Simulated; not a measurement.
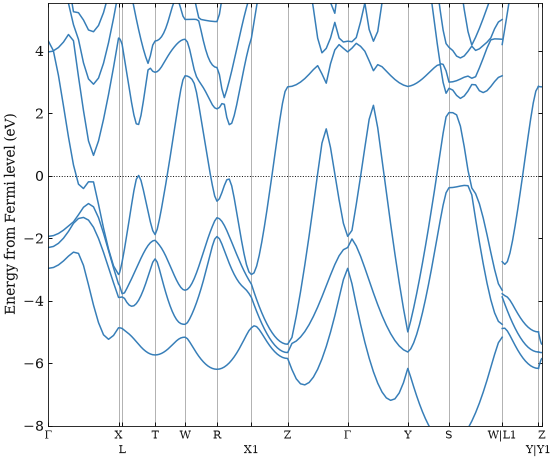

Band structure of GaAs, space group Imm2 (No. 44), 2 atoms in the primitive cell (a = 3.91 Å, b = 3.91 Å, c = 3.91 Å, α = 101.29°, β = 95.33°, γ = 135.34°). Level of theory: RPBE, built-in PAW, no spin polarisation, no spin-orbit coupling, 10×10×10 k mesh, 420 eV cutoff, Fermi-Dirac smearing of 0.05 eV. Energies are counted from the Fermi level.

A metal: bands cross the Fermi level along this path. At W the nearest levels lie 3.67 eV below and 3.20 eV above the Fermi level.

Spin-orbit coupling is left out, which matters for As. The PAW data sets were made with another functional. The usual form of GaAs is zincblende. Bands are joined in order of energy, so crossings between the computed points show as kinks or gaps. In reduced coordinates of the cell that was run, X is (0.33, 0.33, −0.33), L is (0.301, 0.358, −0.301), T is (0, 0.5, 0), W is (0.25, 0.25, 0.25), R is (0.5, 0, 0), X1 is (0.67, −0.33, 0.33), Z is (0.5, −0.5, 0.5), Y is (−0.472, 0.472, 0.472), S is (0, 0, 0.5), L1 is (−0.301, 0.642, 0.301) and Y1 is (0.472, −0.472, 0.528).

Time and hardware: the RPBE band structure behind this (2 atoms in its input) took 6 s of wall time on 2 threads of Intel Xeon 6975P-C (Granite Rapids), with a peak memory of 0.49 GiB. The host was shared, and the program was a development build.
